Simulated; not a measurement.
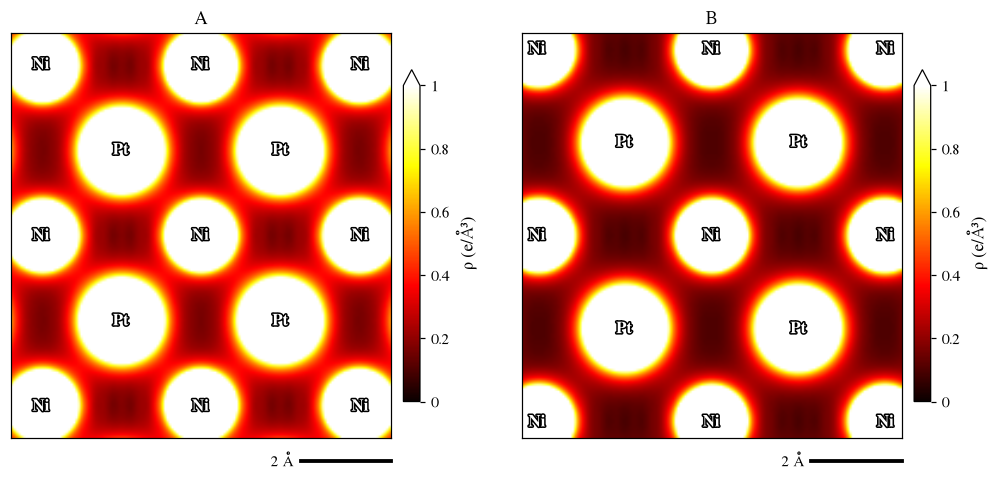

NiPt. The valence charge density (pseudo) of two cells that differ in size, on the (11̄0) plane of each (indices in the axes of the calculation cell), at one length scale and on one colour scale: B has 16.4 Å³ an atom and A 12.6.

Level of theory: DFT, LDA, PAW with the program's default frozen-core files, scalar-relativistic.

Core electrons are frozen (PAW), and the valence fields are smoothed inside the atomic spheres.

> What changes from the larger cell to the smaller?

From the larger cell to the smaller, Ni–Pt goes from 2.82 to 2.59 Å, and the density at its midpoint from 0.26 to 0.4 e/Å³; the pressure goes from −37 to −3.4 GPa; the largest moment (Ni) goes from 0.9 to 0.0 μB.

Of two timed runs behind this (inputs of 2 atoms), the shorter needed 17 s of wall time and the longer 53 s, on one thread of Intel Xeon Platinum 8259CL (Skylake/Cascade Lake). The hosts were shared with other jobs. The program was a development build.
